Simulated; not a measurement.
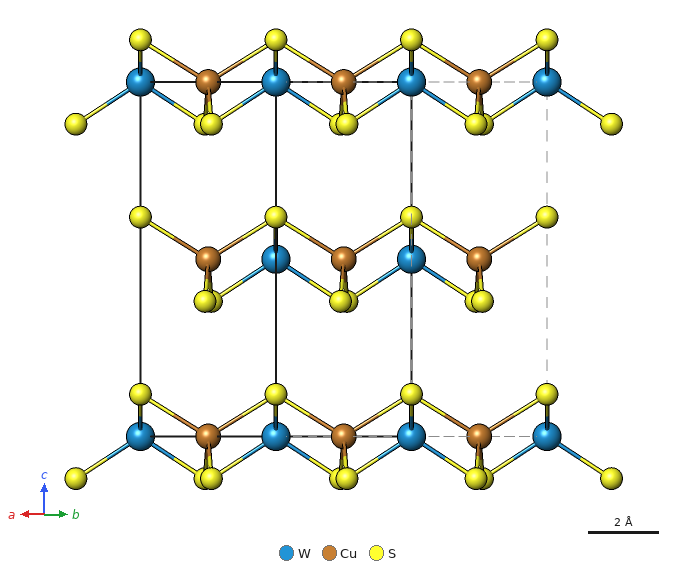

Structure drawing (ball-and-stick), viewed along [110]. One conventional unit cell is drawn solid; the view covers 1×2×1 cells. A few atoms beyond the faces are included.

Size of the cell: a = 5.52 Å, b = 5.52 Å, c = 10.21 Å, α = 90.00°, β = 90.00°, γ = 90.00°.

The composition is Cu₂WS₄.

Question: Which Bravais lattice does it have?

Answer: Body-centred tetragonal.

Question: How many neighbours does S have, and of what kind?

Answer: Each S has two Cu and one W in a trigonal pyramidal arrangement (about 2.3 Å to Cu, 2.2 Å to W).

Question: What does the coordination shell of W look like?

Answer: Each W has four S in a tetrahedral arrangement at about 2.2 Å. Some metal-metal contacts may not be counted.

Question: Describe the connectivity.

Answer: The contacts within bonding distance build Cu2WS4 layers parallel to (001).

Where the cell comes from: a structure as deposited in the Crystallography Open Database, scaled to 104.3 % of the listed volume. No relaxation was applied. It was run through an electronic-structure code as a DFT input.

The run behind this (7 atoms in its input) needed 2.8 min of wall time on one thread (processor not recorded). The program was a development build.
